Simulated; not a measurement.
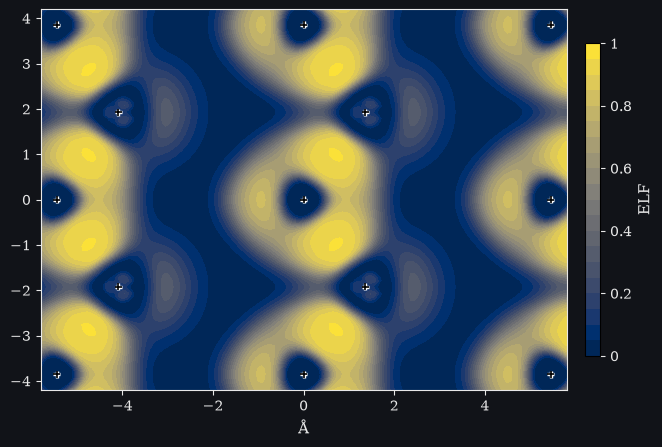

The ELF on a plane through atoms (crosses mark nuclei in the plane).

Computed with Kohn-Sham DFT of a periodic cell, HSE06, built-in PAW.

Candidates:
A. Al, a = 4.49 Å, b = 4.49 Å, c = 2.72 Å, α = 90.00°, β = 90.00°, γ = 120.00°. Space group P6/mmm; a generated structure, not necessarily the stable one.
B. AlP, a = 5.45 Å, b = 5.45 Å, c = 5.45 Å, α = 90.00°, β = 90.00°, γ = 90.00°. Space group F-43m.

Which system is this?

Answer. Candidate B: AlP on the (101) plane of the conventional cell, which holds P and Al. Al–P (2.36 Å): the ELF peaks at about 0.95 between the atoms; a shared electron pair.

Run times: of two timed runs behind this (HSE06 band structure), the shorter took 21 s of wall time and the longer 46 s, on 2 threads of AMD EPYC 7R13 (Zen 3) or Arm Neoverse V1, plus one NVIDIA H100 GPU for one of the runs. Shared hosts; development build.
